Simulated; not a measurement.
## Ni$_{2}$Ge: 5 runs along one coordinate

System: Ni$_{2}$Ge (P2₁/m, 6 atoms in the cell).
Method: DFT PBEsol, scalar-relativistic, plane waves, PAW, no spin polarisation.

The 5 runs differ only in the geometry, by a shift of atoms along one path in a fixed cell. The shift s is measured from run 3: Ni1 moves along the Cartesian direction (1.00, 0.00, 0.00), and Ni2, Ge5 and Ge6 with it in fixed proportion. The structure derives from a Materials Project entry.

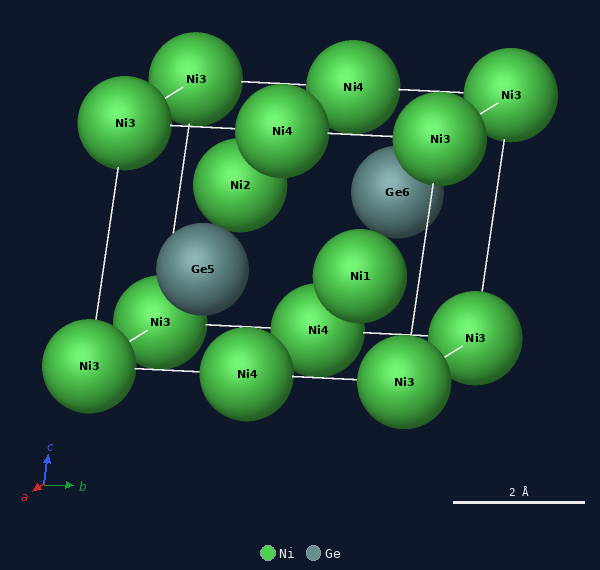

Figure 1. The structure of run 3 (spheres-only view of the cell of the calculation, set on other vectors, seen slightly off an axis; atoms are numbered from 1 in the order of the input). An atom can appear more than once, as a periodic image.

### Input of run 3
```yaml
crystal:
  lattice:
    - [3.9719628383, 0.0, 0.0]
    - [-1.9859814191, 3.4398207208, 0.0]
    - [0.0, 0.0, 5.014059427]
  atoms:
    - { symbol: Ni, position: [0.6351960802, 0.3333333333, 0.25] }
    - { symbol: Ni, position: [0.3648039198, 0.6666666667, 0.75] }
    - { symbol: Ni, position: [0.0, 0.0, 0.0] }
    - { symbol: Ni, position: [0.0, 0.0, 0.5] }
    - { symbol: Ge, position: [0.6398909288, 0.3333333333, 0.75] }
    - { symbol: Ge, position: [0.3601090712, 0.6666666667, 0.25] }
basis:
  ecutwfc: 420
kpoints:
  mp_grid: { grid: [12, 12, 10] }
hamiltonian:
  xc: pbesol
scf:
  occupations: { method: gaussian, width: 0.15 }
output:
  forces: true
  stress: true
  eigenvalues: true
```

Command:
```bash
dft run input.yaml --threads 2 --pin off --max-ram 5120MiB --backend cpu --events-out ev --progress --plain --runs-dir out
```

Run 2 differs from it as follows:
```diff
-    - { symbol: Ni, position: [0.6351960802, 0.3333333333, 0.25] }
-    - { symbol: Ni, position: [0.3648039198, 0.6666666667, 0.75] }
+    - { symbol: Ni, position: [0.6289019629, 0.3333333333, 0.25] }
+    - { symbol: Ni, position: [0.3710980371, 0.6666666667, 0.75] }
-    - { symbol: Ge, position: [0.6398909288, 0.3333333333, 0.75] }
-    - { symbol: Ge, position: [0.3601090712, 0.6666666667, 0.25] }
+    - { symbol: Ge, position: [0.6345357812, 0.3333333333, 0.75] }
+    - { symbol: Ge, position: [0.3654642188, 0.6666666667, 0.25] }
```

### Results, with one run withheld

| run | shift s of Ni1 (Å) | free energy per atom, from the lowest run given (meV) | pressure (GPa) | force along the path (eV/Å) |
| --- | --- | --- | --- | --- |
| 1 | −0.0500 | 189.35 | 9.23 | 15.303 |
| 2 | −0.0250 | ? | ? | ? |
| 3 | 0.0000 | 84.48 | 4.62 | 10.043 |
| 4 | 0.0750 | 0.00 | 0.76 | 3.708 |
| 5 | 0.2250 | 47.45 | 2.95 | −7.768 |

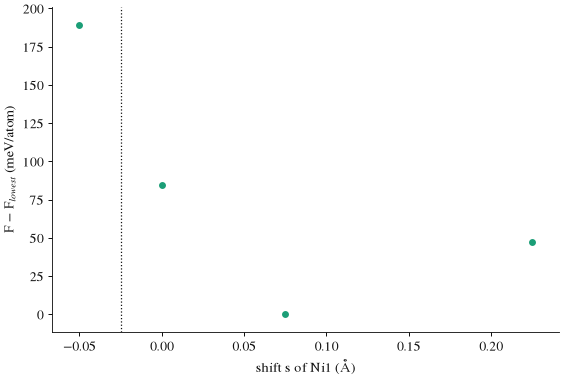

Figure 2. Free energy per atom of the runs given; the dotted line marks run 2.

Fit the runs given and predict run 2.

A quadratic polynomial in the coordinate, fitted to the 4 runs given, misses them by at most 2.59 meV per atom. With x = s − 0.0625, it reads F = 7.976 − 846.04 x + 6710.2 x² (meV per atom). At run 2 it gives 133.38 meV per atom, and the run itself gives 131.44. The slope of the fit gives a force −dF/ds of 12.122 eV/Å along the path (summed over the atoms that move), and the printed forces give 12.539 eV/Å. The fit has its minimum at s = 0.1255 Å. The fit misses that run by 1.94 meV per atom.

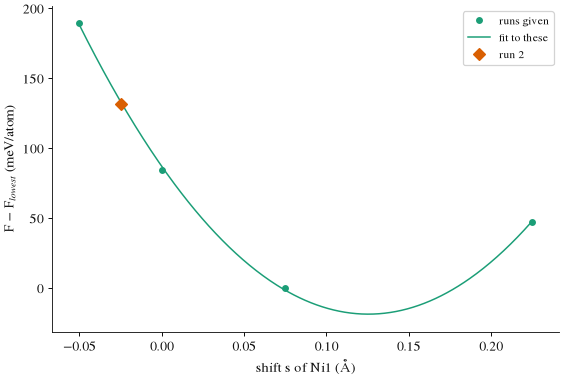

Figure 3. The fit and the withheld run.

### Output, shortened to warnings, some set-up lines, iterations and results (run 2)
```
Basis set: ecut = 420 eV, 1385 PW (Γ), exchange–correlation on 54×54×72 points (8 copies of the dense FFT grid, shifted against one another)
Symmetry: 4 space group operations
k-points: 444 of 1440
Initial density: superposition of atomic densities (neutral atoms: chi_scale 0, normalization atom), corrected by the library's trained network
[...]
SCF iter   1: F=—  HF=-31728.055375 eV  |F-HF|=—  |Δ(HF+E_count)|=         —  Δρ=2.09e-2  dr2=1.60e-1  ethr=1.77e-3  ⟨swp⟩=5.5  Hψ=83373  notcnv=0  defer=357
SCF iter   2: F=—  HF=-31728.030310 eV  |F-HF|=—  |Δ(HF+E_count)|=   2.51e-2  Δρ=5.67e-3  dr2=1.25e-2  ethr=1.60e-4  ⟨swp⟩=2.7  Hψ=51081  notcnv=0  defer=1107
SCF iter   3: F=—  HF=-31728.028447 eV  |F-HF|=—  |Δ(HF+E_count)|=   1.86e-3  Δρ=1.61e-3  dr2=1.17e-3  ethr=1.25e-5  ⟨swp⟩=1.3  Hψ=27370  notcnv=0  defer=1107
SCF iter   4: F=—  HF=-31728.028205 eV  |F-HF|=—  |Δ(HF+E_count)|=   2.42e-4  Δρ=2.60e-4  dr2=3.10e-5  ethr=1.17e-6  ⟨swp⟩=2.1  Hψ=36769  notcnv=0  defer=1107
SCF iter   5: F=—  HF=-31728.028207 eV  |F-HF|=—  |Δ(HF+E_count)|=   1.35e-6  Δρ=1.74e-4  dr2=1.19e-5  ethr=3.10e-8  ⟨swp⟩=2.0  Hψ=41116  notcnv=0  defer=1107
SCF iter   6: F=—  HF=-31728.028206 eV  |F-HF|=—  |Δ(HF+E_count)|=   8.84e-7  Δρ=3.89e-5  dr2=9.76e-7  ethr=1.19e-8  ⟨swp⟩=2.2  Hψ=41294  notcnv=0  defer=1107
SCF iter   7: F=—  HF=-31728.028206 eV  |F-HF|=—  |Δ(HF+E_count)|=   9.47e-8  Δρ=1.52e-5  dr2=1.57e-7  ethr=1.00e-10  ⟨swp⟩=8.9  Hψ=120362  notcnv=0
SCF iter   8: F=-31728.028205 eV  HF=-31728.028205 eV  |F-HF|=2.48e-8  |Δ(HF+E_count)|=   4.43e-8  Δρ=6.64e-6  dr2=2.60e-8  ethr=1.00e-10  ⟨swp⟩=4.0  Hψ=94455  notcnv=0
SCF 1 converged in 8 iterations: F = -31728.028205 eV  dr2 = 2.60e-8
SCF converged after 8 iterations
Free energy (F): -31728.028205 eV
Harris-Foulkes:  -31728.028205 eV  (|F-HF|=2.48e-8)
Internal energy: -31727.987455 eV  (E = F + TS)
E sigma→0 (E₀):  -31728.007830 eV
Entropy (-TS):   -0.040750 eV (-6.792 meV/atom)
Fermi energy:    18.238566 eV
--- Per-component energies (eV) ---
  E_band       = -1181.211441
  E_kinetic    = 1373.763969
  E_local      = -17910.451709  (includes V_loc(G=0)·N_el)
  E_nonlocal   = 3407.936119
  E_hartree    = 7638.779151
  E_xc         = -493.032625
  E_vxc        = -573.796869  (∫ρ·V_xc dr)
  E_paw        = -10357.794190  (= ΣΔE_a)
  E_vpaw       = -2756.228374  (= ΣTr[D̂ρ^β])
  E_aug_tail   = 0.002426  (compensation charges beyond the density's cutoff)
  E_ewald      = -15389.815625
  E_core_change = 2.625028  (= ΣΔE_core)
  E_smearing   = -0.040750  (= −TS)
  E_closure    = -0.000000  (closes the sum)
  Σ components = -31728.028205   (vs F -31728.028205, Δ=0.00e0)
--- Forces (eV/Å), atoms counted from 1 ---
  atom   1  Ni     3.33325918    -1.06239781     0.00000000
  atom   2  Ni    -3.33325918     1.06239781     0.00000000
  atom   3  Ni     0.00000000    -0.00000000    -0.00000000
  atom   4  Ni     0.00000000    -0.00000000     0.00000000
  atom   5  Ge     3.45124844    -1.17960501     0.00000000
  atom   6  Ge    -3.45124844     1.17960501     0.00000000
  max |Σ_I F_I| component: 4.44e-16 eV/Å
--- Stress (GPa, compression-positive) ---
       12.587395     -11.760650       0.000000
      -11.760650       6.370249      -0.000000
        0.000000      -0.000000       1.170917
  P = ⅓ Tr σ = 6.7095 GPa (67.095 kbar)
```

Notes: The run has no spin polarisation, so a magnetic state may lie lower.

Time and hardware: 5 timed runs behind this (PBEsol single point; inputs of 6 atoms) took 65 to 71 s of wall time each (median 68 s), on 2 threads of Arm Neoverse V1. The hosts were shared, and the program was a development build.
